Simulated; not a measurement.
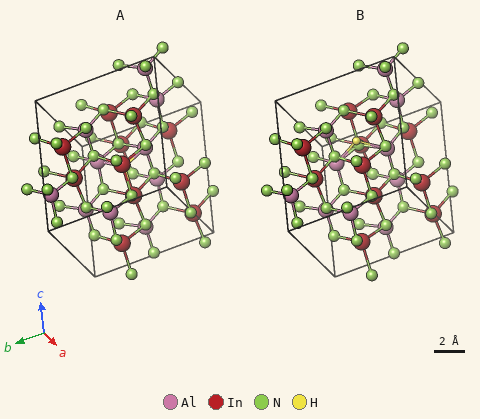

Two geometries of a defect cell of composition Al$_{10}$In$_{10}$HN$_{20}$ (cell charge +1), drawn at one scale. One is the start of a relaxation, the other its converged end. A ball-and-stick model of the cell of the calculation (origin shifted), seen from a free direction.

Method: DFT PBE, scalar-relativistic, plane waves, PAW. (plane-wave cutoff 420 eV; k-point mesh 2 × 2 × 2; occupations gaussian; smearing width 0.01 eV; mesh shifted by (0.5, 0.5, 0.5); no spin polarisation; atoms relaxed in a fixed cell; force threshold 0.025 eV/Å; at most 45 steps)

**Which geometry has the lower energy?**

Structure B is the relaxed one. Case: H interstitial, charge +1, atoms relaxed at the host's cell. The largest move is that of the H atom, 1.83 Å roughly along [0 1 3]. By element the largest moves are H 1.83 Å, N 0.19 Å, Al 0.15 Å, In 0.12 Å. The cell doesn't change. Some distances before and after: H–In 2.056 → 3.853 Å, H–N 2.138 → 1.045 Å, H–In 2.054 → 2.858 Å, In–N 2.177 → 2.395 Å. New near contacts form, among them: H–N (2.14 → 1.05 Å). Near contacts open, among them: H–In (2.05 → 2.86 Å), H–In (2.06 → 3.85 Å). Among the angles between lasting bonds that change: N–In–N 106.5° → 96.2°, N–Al–N 106.5° → 96.7°, N–Al–N 112.7° → 103.2°. Over 16 accepted moves (17 points after the start) the energy falls by 2.862 eV per cell of the calculation. The largest force component goes from 0.87 to 0.0043 eV/Å. The line search rejected the trial step at point 5 of the run, counted from 0.

Limits of the set-up: the cell is charged, on a uniform background, and energies carry no finite-size correction.

Run time: the PBE relaxation behind this (41 atoms in its input) took 6.3 min on 4 threads of Arm Neoverse V1, with a peak memory of 1.9 GiB. Command: `dft run input.yaml --threads 4 --pin off --max-ram 10240MiB --backend cpu --events-out ev --progress --plain --runs-dir out`. The machine was shared, so the time is rough. The program was a development build.
